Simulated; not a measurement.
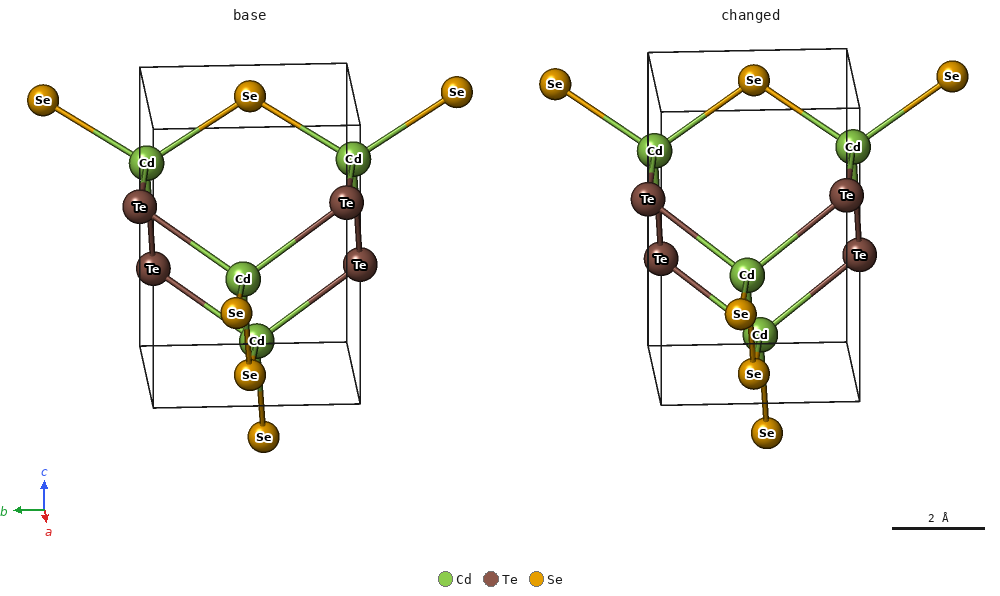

Left: a crystal of Cd2TeSe (set up in P-4m2). Right: the same structure after one change, at the same scale. Style: ball-and-stick. Shown: the cell of the calculation, from a free direction.

Method: DFT PBE, scalar-relativistic, plane waves, PAW. Settings: plane-wave cutoff 420 eV; k-point mesh 8 × 8 × 6; occupations gaussian; smearing width 0.02 eV; no spin polarisation.

What was changed?

Answer. Biaxial strain in the a–b plane, −4.0 %, is applied. The c axis and the atoms are relaxed.

What does the change do?

Answer. Energy change: +14.0 meV per atom. Pressure: 0.0 GPa before, 1.2 GPa after. The principal stresses (compression positive) are 0.0 GPa along c and 1.8 GPa across it. The gap on the k-mesh goes from 0.40 to 0.30 eV. Cell: a = b 4.536 → 4.355 Å (−4.0 %), c 6.394 → 6.729 Å (+5.2 %). Volume −3.0 %. The largest moves relative to the cell, 0.006 Å, are those of Cd atoms. Te and Se stay in place. Near-neighbour distances before and after: Cd–Se 2.713 → 2.686 Å, Cd–Te 2.839 → 2.820 Å. The space group stays P-4m2 (No. 115).

Wall time of the runs with 4 atoms in the input, where recorded: PBE single point, 32 s; PBE cell relaxation, 2.8 min. They ran on one thread of Arm Neoverse V1. This isn't a like-for-like benchmark. The hosts were shared, and the program was a development build.
